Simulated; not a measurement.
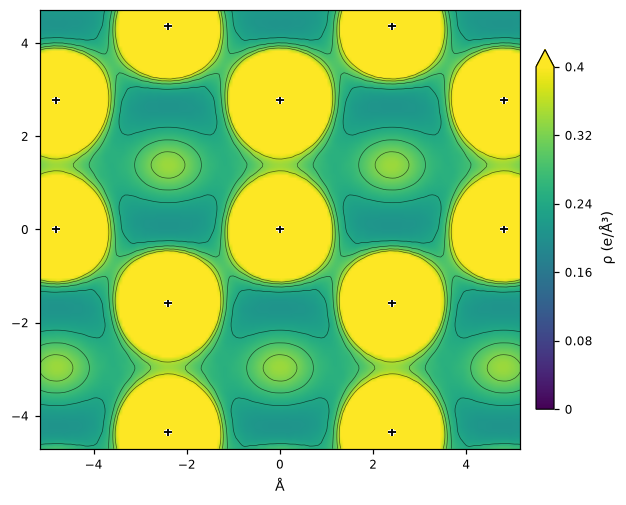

The valence charge density (pseudo) on a plane through atoms (crosses mark nuclei in the plane).

Theory: DFT PBEsol, scalar-relativistic, plane waves, PAW.

Candidates:
A. Ta2Ni, a = 6.16 Å, b = 6.16 Å, c = 4.81 Å, α = 90.00°, β = 90.00°, γ = 90.00°. Space group I4/mcm; computed without spin polarisation.
B. MnSe, a = 5.08 Å, b = 5.08 Å, c = 5.08 Å, α = 90.00°, β = 90.00°, γ = 90.00°. Space group Fm-3m; changed on purpose from its base cell (volume × 0.91); computed pressure about 6 GPa in this cell; spin-polarised.
C. Ga3Ni2, a = 3.92 Å, b = 3.92 Å, c = 4.76 Å, α = 90.00°, β = 90.00°, γ = 120.00°. Space group P-3m1; changed on purpose from its base cell (volume × 0.94, shape and atoms relaxed); computed pressure about 10 GPa in this cell; computed without spin polarisation.

Which system is this?

Answer. Candidate A: Ta2Ni on the (110) plane of the conventional cell, which holds Ta. Ta–Ta (2.77 Å): ρ is about 0.34 e/Å³ halfway. Ta–Ta (2.88 Å): ρ is about 0.29 e/Å³ halfway.

Wall-clock times: PBEsol single point (2 runs, 2 to 6 atoms), 11 s to 3.2 min each; PBEsol fixed-volume relaxation (5 atoms), 2.6 min. They ran on one thread of various Arm Neoverse and Intel Xeon processors. This isn't a like-for-like benchmark. The hosts were shared, and the program was a development build.
